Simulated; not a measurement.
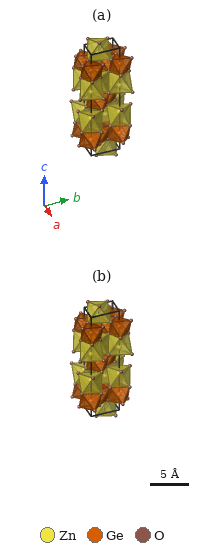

The structure of a crystal of ZnGeO3 (built on the database structure type) before (top) and after (bottom) a relaxation, at one scale.

Style: polyhedral. Shown: the conventional cell (3 times the calculation's cell), slightly off an axis. Lengths and directions refer to the drawn axes.

All numbers below come from DFT, PBEsol, plane waves, PAW. Set-up: plane-wave cutoff 420 eV; k-point mesh 6 × 6 × 6; occupations fermi dirac; smearing width 0.03 eV; no spin polarisation; cell and atoms relaxed; force threshold 0.01 eV/Å; at most 120 steps.

**What changed between the two?**

The energy falls by 0.105 eV per cell of the calculation in 4 accepted moves (6 points after the start). Largest force component: 0.081 eV/Å at the start, 0.0033 eV/Å at the end. Pressure: −7.57 GPa at the start and −0.02 GPa at the end. The SCF was repeated twice at an unchanged geometry on a basis and grid sized afresh for the cell, which shifted the energy by 19.0 meV per cell of the calculation at most. The largest moves relative to the cell, 0.011 Å, are those of O atoms. Largest moves by element: O 0.011 Å, Zn 0.005 Å, Ge 0.003 Å. The drawn cell changes as follows: a = b 5.045 → 4.982 Å (−1.3 %), c 14.083 → 13.829 Å (−1.8 %); the volume changes by −4.3 %. Among the contacts that change: O–Zn 2.342 → 2.294 Å, O–Zn 2.023 → 1.990 Å, Ge–O 1.962 → 1.940 Å, Ge–O 1.901 → 1.882 Å. The space group stays R-3 (No. 148). The run took 55 s on 4 threads of Intel(R) Xeon(R) Processor @ 2.50GHz (Skylake/Cascade Lake), with other jobs on the host, peak memory 0.62 GiB.
